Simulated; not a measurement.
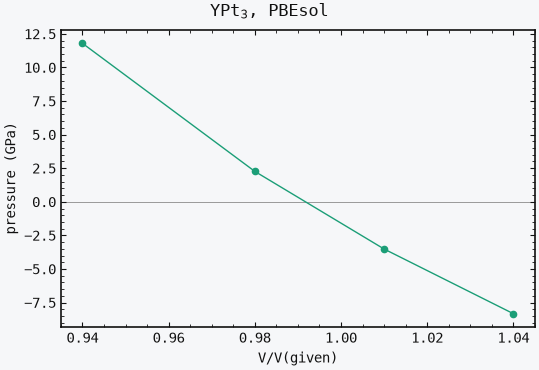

The picture above shows the pressure against V/V(given) for YPt₃, space group Pm-3m (No. 221).

The given structure:
```yaml
crystal:
  lattice:
    - [4.07610, 0.00000, 0.00000]
    - [0.00000, 4.07610, 0.00000]
    - [0.00000, 0.00000, 4.07610]
  atoms:
    - { symbol: Y, position: [0.00000, 0.00000, 0.00000] }
    - { symbol: Pt, position: [0.00000, 0.50000, 0.50000] }
    - { symbol: Pt, position: [0.50000, 0.00000, 0.50000] }
    - { symbol: Pt, position: [0.50000, 0.50000, 0.00000] }
```

Method: periodic Kohn-Sham DFT of a crystal at fixed atoms, scaled to the stated factor times the given cell; pressure positive in compression. Level: PBEsol.

| setting | value |
| --- | --- |
| method | frozen-core PAW |
| relativity | scalar |
| k mesh | 8×8×8 |
| occupations | Fermi–Dirac |
| smearing width | 0.08 eV |
| wave cutoff | 420 eV |
| PAW set | soft_2 |

V(given) is 16.93 Å³/atom.

From this curve and the settings, what does the calculation give for the largest field gradient Vzz at the same points?

The largest field gradient Vzz rises from −8.467 1e21 V/m² at V/V(given) 0.94 to −6.091 1e21 V/m² at 1.04.

```csv
V/V(given),largest field gradient Vzz (1e21 V/m²)
0.94,-8.467
0.98,-7.423
1.01,-6.729
1.04,-6.091
```

Note: PAW files made with PBE; field gradient without spin-orbit coupling on heavy atoms; no gap: field gradients move with the k mesh; no spin-orbit coupling on heavy atoms.

Time and hardware: 4 timed runs behind this (inputs of 4 atoms) took 6.8 to 8.8 s of wall time each, on one thread of Arm Neoverse V1. Launch command: `dft run input.yaml --threads 1 --pin off --max-ram 4096MiB --backend cpu --events-out ev --progress --plain --runs-dir out`. The hosts were shared with other jobs. The program was a development build.
